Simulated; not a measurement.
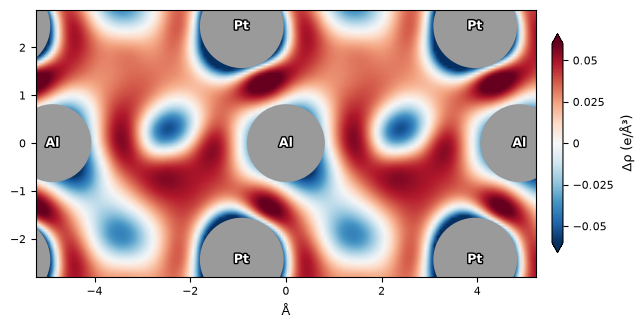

*AlPt. Density of the crystal less the sum of free-atom densities: a map on the (100) plane of the conventional cell, with grey discs over the atomic cores. Cores are masked to 0.8 Å (Al) and 0.9 Å (Pt).*

Space group P2_13; the calculation finds a residual pressure of about 4 GPa at this fixed cell. The cell comes from a database of computed structures, not from a measurement.

All numbers below come from DFT PBE, scalar-relativistic, plane waves, PAW.

In a PAW calculation such maps are meaningful between the atoms, not at the nuclei.

Q: Describe the bonding charge.

A: Al–Pt (2.60 Å): Δρ is +0.06 e/Å³ at the midpoint.
- Pt–Pt (3.02 Å): Δρ is +0.03 e/Å³ at the midpoint (this contact isn't in the plane drawn).
- Al–Al (3.02 Å): Δρ is about zero at the midpoint (this contact isn't in the plane drawn).
- Over the whole cell, outside the masked cores, the largest gain, 0.07 e/Å³, lies 1.3 Å from a platinum nucleus and 1.4 Å from an aluminium one, and the largest loss lies at the edge of the masked core of Pt.
- The rearranged charge, half the integral of |Δρ|, is about 0.25 e an atom.
- Bader charges: Al +2.07 and Pt −2.07 e. Among metals such charges hang on how the charge between the atoms is shared out.

Q: Does the calculation give a gap?

A: It is a metal at this level of theory.

Time and hardware: a run of the calculation behind this (8 atoms in its input) took 53 s of wall time on 2 threads of Arm Neoverse V2, with a peak memory of 0.52 GiB. Launch command: `dft run input.yaml --threads 2 --pin off --max-ram 4096MiB --backend cpu --events-out ev --progress --plain --runs-dir out`. The host was shared with other jobs. The program was a development build.
